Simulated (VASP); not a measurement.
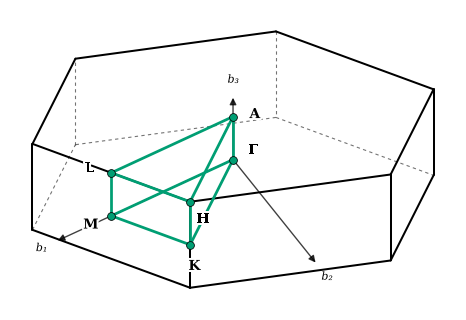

For SnS2, a cell listed in the Materials Project, as set up for an electronic-structure calculation: the first Brillouin zone and its special points. The drawing is computed from the coordinates (standard cell, symmetry found to 0.002 Å).

Space group No. 186, P6_3mc; a = 3.676 Å, b = 3.676 Å, c = 12.339 Å, α = 90.00°, β = 90.00°, γ = 120.00°.

Labels and path follow the convention of Hinuma et al. (2017), as computed by seekpath; the arrows show the directions of the reciprocal primitive vectors b₁, b₂, b₃, in which coordinates are given; lengths include the factor 2π.

### List the special points with their coordinates and distances from Γ.

| point | k₁ | k₂ | k₃ | length of k (1/Å) |
| --- | --- | --- | --- | --- |
| Γ | 0 | 0 | 0 | 0.000 |
| A | 0 | 0 | 1/2 | 0.255 |
| K | 1/3 | 1/3 | 0 | 1.140 |
| H | 1/3 | 1/3 | 1/2 | 1.168 |
| M | 1/2 | 0 | 0 | 0.987 |
| L | 1/2 | 0 | 1/2 | 1.019 |

### What is the zone's volume?

(2π)³ over the primitive cell's volume of 144.39 Å³: 1.72 Å⁻³.

The PBE single point behind this (6 atoms in its input) took 89 s of wall time on one MPI rank of Intel Xeon Platinum 8488C (Sapphire Rapids). Command: `mpirun -np 1 vasp_std > vasp.out`. The host was shared, so the time is rough.
